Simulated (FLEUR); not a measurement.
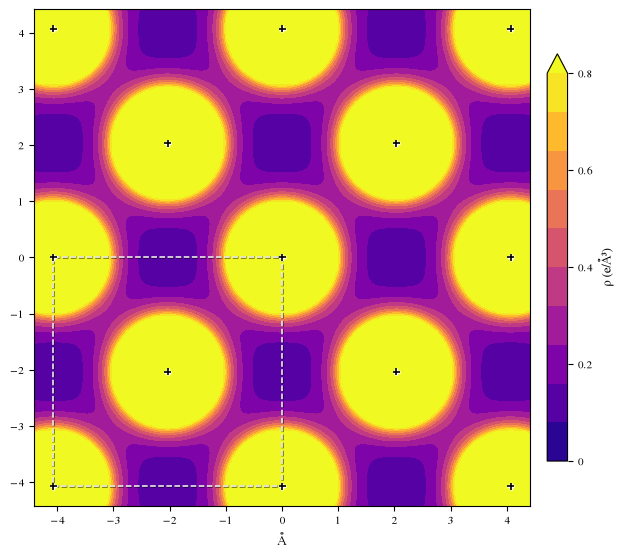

The total electron density on a plane through atoms (crosses mark nuclei in the plane).

The calculation used FLEUR, Kohn-Sham DFT of a periodic cell, PBEsol, all-electron.

Candidates:
A. Al2Cu, a = 4.11 Å, b = 4.11 Å, c = 2.89 Å, α = 90.00°, β = 90.00°, γ = 90.00°. Space group P4/mmm; a cell that goes back to a database of computed crystals (as listed there, or changed since), not necessarily the ambient phase.
B. Zn, a = 2.67 Å, b = 2.67 Å, c = 4.97 Å, α = 90.00°, β = 90.00°, γ = 120.00°. Space group P6₃/mmc.
C. Au, a = 4.07 Å, b = 4.07 Å, c = 4.07 Å, α = 90.00°, β = 90.00°, γ = 90.00°. Space group Fm-3m.

### Which candidate gave the map?

Candidate C: Au on the (010) plane of the conventional cell, which holds Au. Au–Au (2.88 Å): ρ at the midpoint is about 0.29 e/Å³.

Timing: 3 timed runs behind this (PBEsol single point) needed 17 s to 4.3 min of wall time each, on one thread of Arm Neoverse V2 or Intel Xeon 6975P-C (Granite Rapids). The hosts were shared with other jobs, which can slow a run.
